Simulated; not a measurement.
System: ZnO, space group P6_3mc, 4 atoms in the cell.

```yaml
crystal:
  lattice:
    - [3.24940, 0.00000, 0.00000]
    - [-1.62470, 2.81406, 0.00000]
    - [0.00000, 0.00000, 5.20380]
  atoms:
    - { symbol: Zn, position: [0.33333, 0.66667, 0.00000] }
    - { symbol: Zn, position: [0.66667, 0.33333, 0.50000] }
    - { symbol: O, position: [0.33333, 0.66667, 0.38210] }
    - { symbol: O, position: [0.66667, 0.33333, 0.88210] }
```

Method: DFT, PBE, all-electron LAPW, scalar-relativistic, no spin polarisation, 11×11×6 k mesh, Fermi-Dirac smearing of 0.02 eV.

Predict the main features of the band structure and density of states. The path is Γ–M–K–Γ–A–L–H–A–L.

A semiconductor. The gap along this path is 0.82 eV and direct: both edges lie at Γ. Two bands meet at the valence-band top at Γ: it is doubly degenerate (spin aside). The next level lies only 0.09 eV lower. The direct gaps are 3.87 eV at A and 0.82 eV at Γ. By projected weight, the top eV of the valence band is O 2p (75 %) and Zn 3d (25 %).

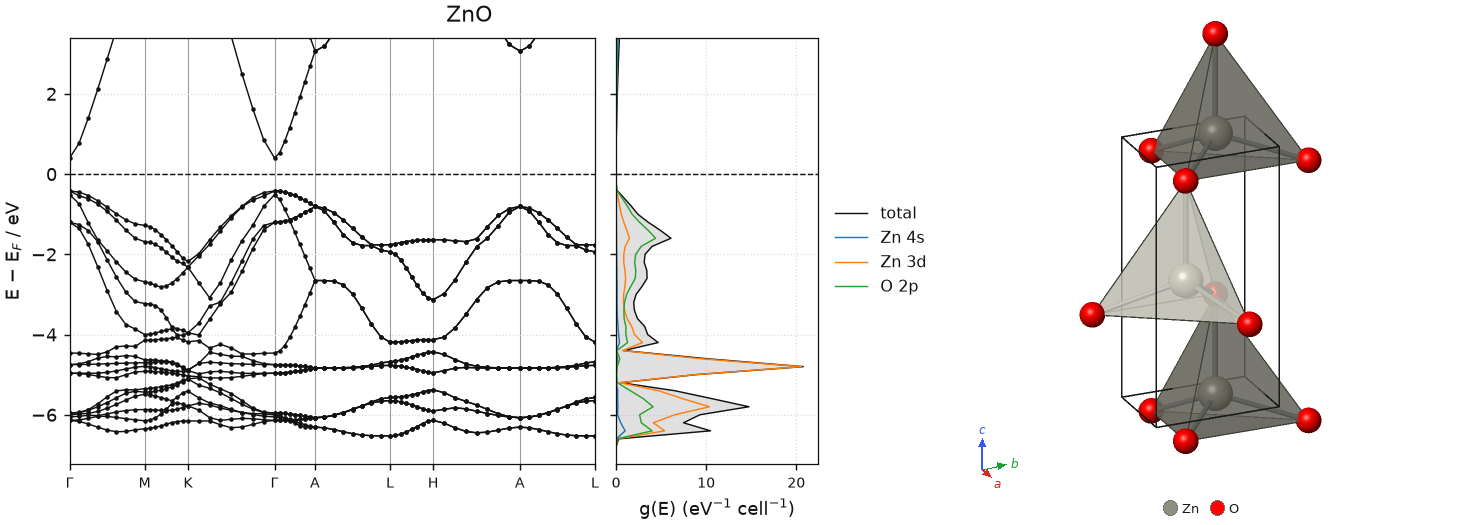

Band structure and density of states, beside the structure. Energies are counted from the Fermi level. The path runs straight from each named point to the next. The partial curves are projected on atomic shells.

Run time: the run behind this (4 atoms in its input) took 92 s of wall time on one thread (processor not recorded). The program was a development build.
